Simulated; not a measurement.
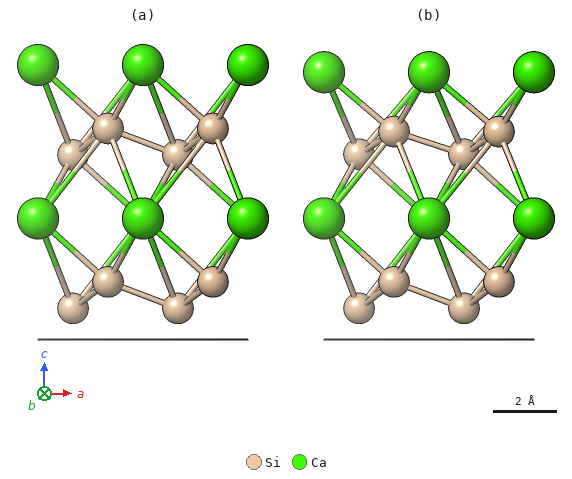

The structure of a slab of composition CaSi2 (cut from the P-3m1 phase) before (left) and after (right) a constrained relaxation, at one scale.

The picture is a ball-and-stick view of the 2 × 1 repeat of the cell, outlined in the plane, without the vacuum, seen along the b axis.

Case: clean slab, lower half held. The slab is the (0 0 1) face of CaSi2. 3 atoms are held fixed.

Method: DFT PBE, scalar-relativistic, plane waves, PAW. (plane-wave cutoff 420 eV; k-point mesh 9 × 9 × 1; occupations gaussian; smearing width 0.1 eV; no spin polarisation; dipole correction; atoms relaxed in a fixed cell; force threshold 0.03 eV/Å; at most 70 steps)

**Summarise the run.**

The energy falls by 46.6 meV per cell of the calculation in 3 accepted moves (4 points after the start). Largest force component left free by the constraints: 0.39 eV/Å at the start, 0.0035 eV/Å at the end. 1 step only repeated the SCF at the same geometry. The atom that moves furthest is a Ca atom (0.23 Å along the normal (−c)). Largest moves by element: Ca 0.23 Å, Si 0.10 Å. The cell doesn't change. Among the contacts that change: Ca–Si 3.662 → 3.464 Å, Ca–Si 3.034 → 2.948 Å, Ca–Si 3.662 → 3.585 Å, Si–Si 2.405 → 2.363 Å. Bond angles that change, for instance: Si–Si–Ca 83.8° → 80.6°, Ca–Si–Si 158.6° → 155.4°, Ca–Si–Ca 79.8° → 82.7°.

Cost: a run of the PBE relaxation behind this (6 atoms in its input) took 46 s of wall time on one thread (processor not recorded). The program was a development build.
